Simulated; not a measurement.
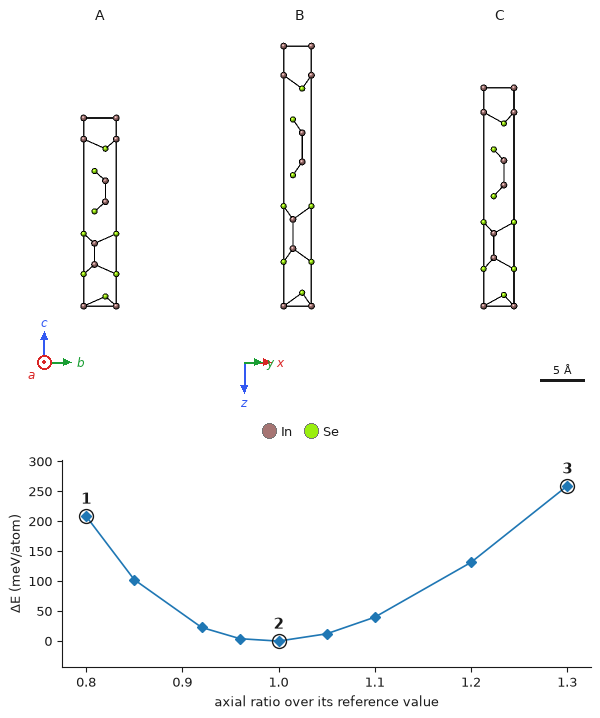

Solid InSe (R3m): the ratio of the cell's length along z to its lengths across, counted as 1 for the reference, is changed at fixed volume (a c/a path), with the atoms kept at their fractional coordinates. x, y and z are the Cartesian axes of the input. The frames are shuffled; the numbered points of the plot belong to them. The picture is a ball-and-stick view of the conventional cell (3 times the calculation's cell), seen along the a axis. Lengths and directions refer to the drawn axes.

All numbers below come from DFT PBEsol, scalar-relativistic, plane waves, PAW. Settings: plane-wave cutoff 420 eV; k-point mesh 12 × 12 × 12; occupations gaussian; smearing width 0.03 eV; no spin polarisation. Energies (free energies at the smearing named) are counted from the cell as listed in its source, which wasn't relaxed.

Match the frames to the points.

Point 1 is frame A (the relative ratio 0.80, 208.7 meV/atom); 2 is frame C (the relative ratio 1.00, 0.0 meV/atom); 3 is frame B (the relative ratio 1.30, 259.1 meV/atom). Of the computed points the lowest is at the relative ratio 1.00, 0.0 meV/atom. The distortion keeps the space group R3m. At the relative ratio 1.30 the cell of the drawing goes a 4.000 → 3.665 Å, b 4.000 → 3.665 Å, c 24.950 → 29.719 Å.

Timing: 8 of the runs behind this (PBEsol single point; inputs of 4 atoms) needed 27 to 33 s of wall time each (median 31 s), on one thread of Intel Xeon 6975P-C (Granite Rapids). Launch command: `dft run input.yaml --threads 1 --pin off --max-ram 2560MiB --backend cpu --events-out ev --progress --plain --runs-dir out`. The hosts were shared with other jobs. The program was a development build.
